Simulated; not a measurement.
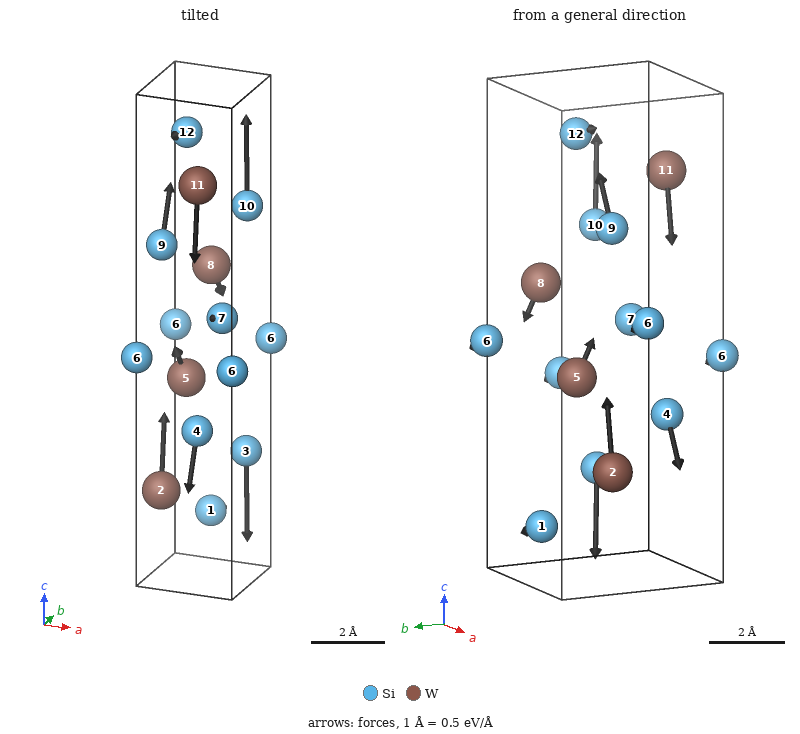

View slightly off an axis and from a general direction, drawn as a spheres-only model. Thin lines show the simulation cell, with boundary atoms drawn in all their periodic places. The arrows are the computed forces on the atoms.

System: Si$_{2}$W. Run with an electronic-structure code, DFT r2SCAN, scalar-relativistic, plane waves, PAW and these settings: E_cut = 500 eV, a 12×8×1 grid in reciprocal space, Gaussian smearing of 0.1 eV, no spin polarisation.

> Could this be the end point of a relaxation?

No. The atoms still feel forces of up to about 1.1 eV/Å, far above a usual threshold of 0.01 to 0.03 eV/Å.

> On which atom is the force largest?

Si3 and Si10, about 1.1 eV/Å.

Provenance: a structure based on an entry of the Crystallography Open Database, from which, or from its relaxed cell, a slab was cut. Earlier steps of the study, as a rule a relaxation of our own, may have changed the cell and positions, so they can lie some per cent off the listed ones. It went into a calculation with the program.

Run time: the r2SCAN single point behind this (12 atoms in its input) needed 28 s of wall time on 2 threads of Intel Xeon 6975P-C (Granite Rapids), with a peak memory of 1.1 GiB. The host was shared with other jobs. The program was a development build.
